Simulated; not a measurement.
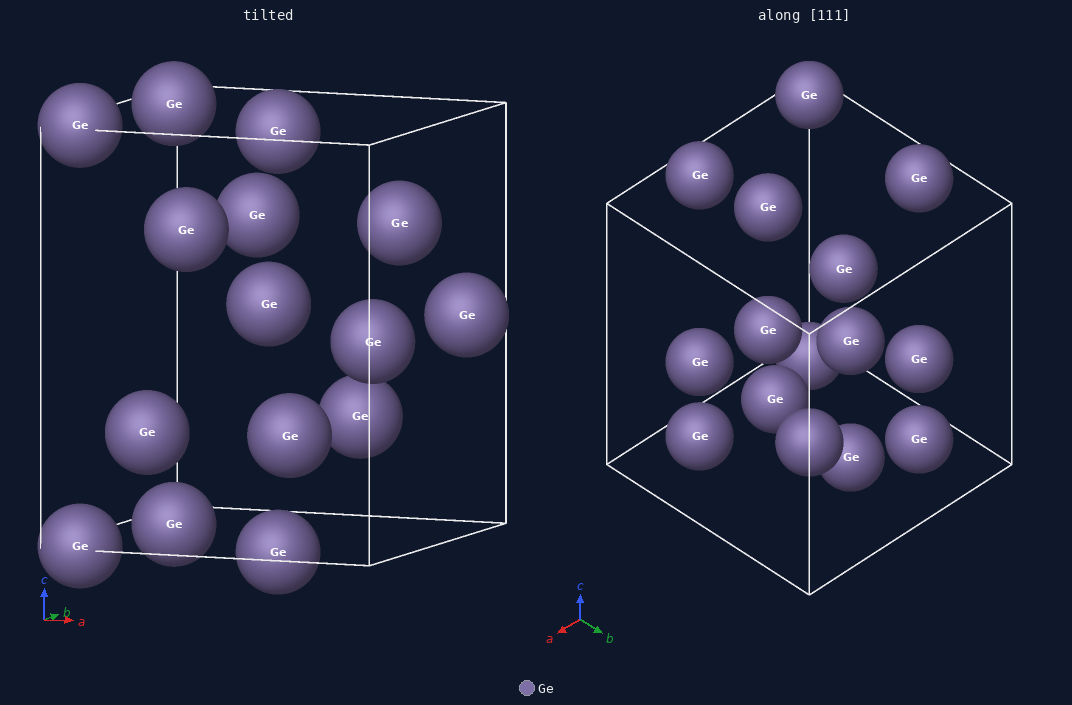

View slightly off an axis and along [111], drawn as a spheres-only model. One conventional unit cell is framed, with atoms on its boundary repeated.

Explain the picture.

The element is germanium. The symmetry is that of P4_32_12 (No. 96), on a primitive tetragonal lattice. The cell holds twelve atoms. Ge is coordinated by four Ge.

Source of the structure: a structure as deposited in the Crystallography Open Database. A relaxation with DFT r2SCAN, scalar-relativistic, plane waves, PAW gave the geometry drawn.

A run of the r2SCAN cell relaxation behind this (12 atoms in its input) took 4.9 min on 4 threads of Intel Xeon at 2.5 GHz (Skylake/Cascade Lake), with a peak memory of 1.7 GiB. The host was shared, and the program was a development build.
